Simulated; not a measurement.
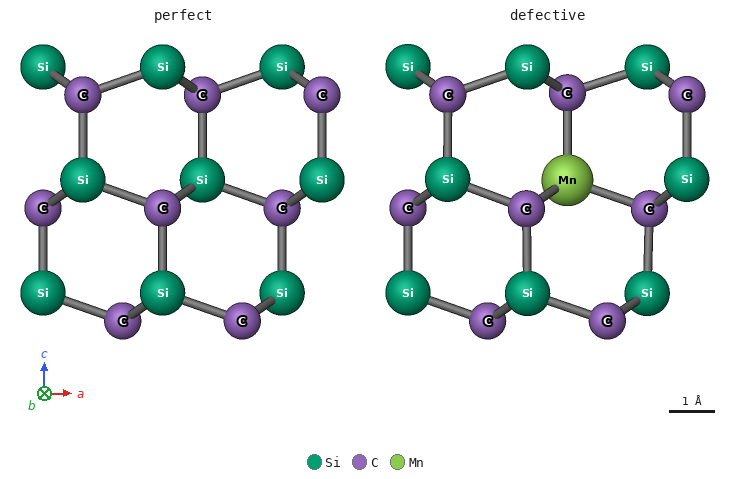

Left: perfect SiC. Right: the same region with one point defect, after relaxing the atoms in a supercell of 32 sites. Style: ball-and-stick. Shown: the atoms within 4.6 Å of one point, in a slice 4.2 Å thick across the line of sight, along the b axis.

Method: DFT PBE, scalar-relativistic, plane waves, PAW. (plane-wave cutoff 420 eV; k-point mesh 2 × 2 × 2; occupations gaussian; smearing width 0.01 eV; collinear spin) The cell is small and the k-mesh coarse, so the numbers are rough. The axes drawn are those of the host's conventional cell.

> What kind of defect was made?

A silicon atom is replaced by manganese.

The charge state of the cell is 0.

> How does the lattice respond?

In the host the Si atom has 4 C at 1.90 Å; the Mn atom ends with 4 C at 1.95 to 1.96 Å. Of the host's atoms, a carbon atom moves furthest from its site, by 0.05 Å. The cell's net moment is 3.00 μB. Relaxing the atoms from the host's sites lowers the energy by 0.13 eV. At a tolerance of 0.02 Å the relaxed supercell has space group P3m1.

Wall-clock times with 32 atoms in the input, where recorded: PBE single point, 1.5 s on 4 threads of Intel Xeon at 2.6 GHz (Ice Lake); PBE relaxation, 23 s on 4 threads of Intel Xeon 6975P-C (Granite Rapids). Each time covers all that its run computed. The machines were shared, and the program was a development build.
